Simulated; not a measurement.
A periodic structure is given below.

```
As
1.0
     2.70368    0.00000    0.00000
     0.00000    2.70368    0.00000
     0.00000    0.00000    2.70368
As
1
Direct
  0.00000 0.00000 0.00000
```

**What would you see if this were drawn?**

The element is arsenic. Its lattice is primitive cubic, its space group Pm-3m (No. 221). This arrangement goes by the name simple cubic (α-Po type). The cell holds one atom. The coordination, counted out to bonding distance, is As 6.

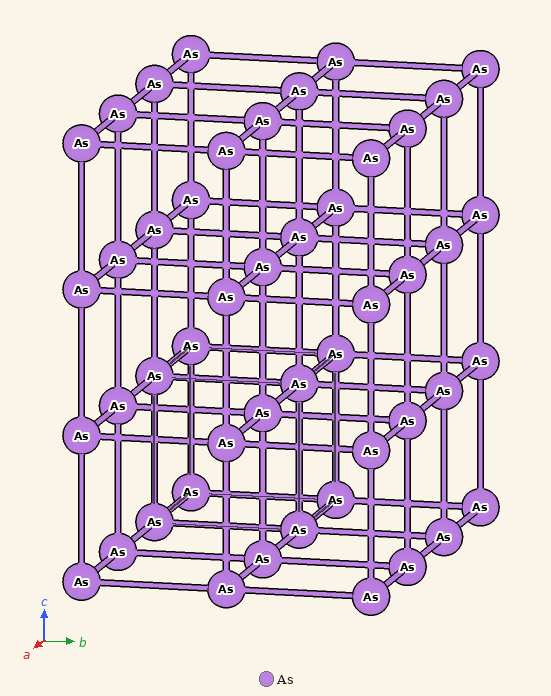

An orthographic ball-and-stick view of the structure, slightly off an axis. A 3×2×3 array of cells is drawn; the conventional unit cell has the solid edges.

Origin of the cell: a structure listed in the Materials Project. Earlier steps of the study may have refined or changed the cell and positions. It was run through an electronic-structure code as a DFT input.

Timing: a run of the PBE single point behind this needed 0.29 s of wall time on 2 threads (processor not recorded). The program was a development build.
